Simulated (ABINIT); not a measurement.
## Run report: HgSe, geometry relaxation (part 3 of 3)

Continued. System: HgSe (F-43m, 2 atoms in the cell). Method: Kohn-Sham DFT of a periodic cell, PBE, PseudoDojo NC SR PBE v0.4.1 standard, no spin polarisation (ABINIT 10.8.3); cutoff 1170.09 eV, 6×6×6 k-mesh, fermi-dirac of 0.05 eV. The structure derives from an entry of the Crystallography Open Database.

Geometry of the input (Å; fractional positions):
```
0.0000  3.0390  3.0390
3.0390  0.0000  3.0390
3.0390  3.0390  0.0000
Hg 0.0000  0.0000  0.0000
Se 0.7500  0.7500  0.7500
```

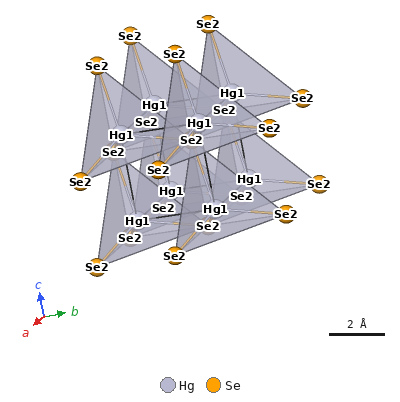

**Figure 1.** The geometry at step 2 of the log (polyhedral view of the cell of the calculation, seen slightly off an axis; polyhedra are completed across the faces of the cell; atoms are numbered from 1 in the order of the input).

**Trajectory as extended XYZ (Å, eV, eV/Å), 5 frames, from step=0 to step=4**
```
2
Lattice="0.0000 3.0390 3.0390 3.0390 0.0000 3.0390 3.0390 3.0390 0.0000" Properties=species:S:1:pos:R:3:forces:R:3 step=0 energy=-7833.32085
Hg    0.0000    0.0000    0.0000    0.0000   0.0000   0.0000
Se    4.5585    4.5585    4.5585    0.0000   0.0000   0.0000
2
Lattice="0.0000 3.0535 3.0535 3.0535 0.0000 3.0535 3.0535 3.0535 0.0000" Properties=species:S:1:pos:R:3:forces:R:3 step=1 energy=-7833.34225
Hg    0.0000    0.0000    0.0000    0.0000   0.0000   0.0000
Se    4.5803    4.5803    4.5803    0.0000   0.0000   0.0000
2
Lattice="0.0000 3.1195 3.1195 3.1195 0.0000 3.1195 3.1195 3.1195 0.0000" Properties=species:S:1:pos:R:3:forces:R:3 step=2 energy=-7833.38936
Hg    0.0000    0.0000    0.0000    0.0000   0.0000   0.0000
Se    4.6793    4.6793    4.6793    0.0000   0.0000   0.0000
2
Lattice="0.0000 3.1284 3.1284 3.1284 0.0000 3.1284 3.1284 3.1284 0.0000" Properties=species:S:1:pos:R:3:forces:R:3 step=3 energy=-7833.39012
Hg    0.0000    0.0000    0.0000    0.0000   0.0000   0.0000
Se    4.6926    4.6926    4.6926    0.0000   0.0000   0.0000
2
Lattice="0.0000 3.1295 3.1295 3.1295 0.0000 3.1295 3.1295 3.1295 0.0000" Properties=species:S:1:pos:R:3:forces:R:3 step=4 energy=-7833.39013
Hg    0.0000    0.0000    0.0000    0.0000   0.0000   0.0000
Se    4.6943    4.6943    4.6943    0.0000   0.0000   0.0000
```

**Summary**

| quantity | value |
| --- | --- |
| outcome | converged |
| space group (tolerance 0.01 Å) | F-43m (216) |
| electrons treated | 36 |
| free energy | −7833.3901 eV |
| Fermi energy | 3.809 eV |
| gap on the k-point mesh | none (metallic) |
| pressure | 0.00 GPa |
| final volume | 61.30 Å³ |
| largest force (length of the vector) at the end | under 0.001 eV/Å |
| final cell | a = 4.426 Å, b = 4.426 Å, c = 4.426 Å, α = 60.00°, β = 60.00°, γ = 60.00° |
| hardware | 4 threads of Arm Neoverse V2, 24 GiB of memory available, shared host |
| wall time | 1.8 min (CPU time 7 min) |
| peak memory | 0.44 GiB |

Spin–orbit coupling is left out, which matters for Hg.
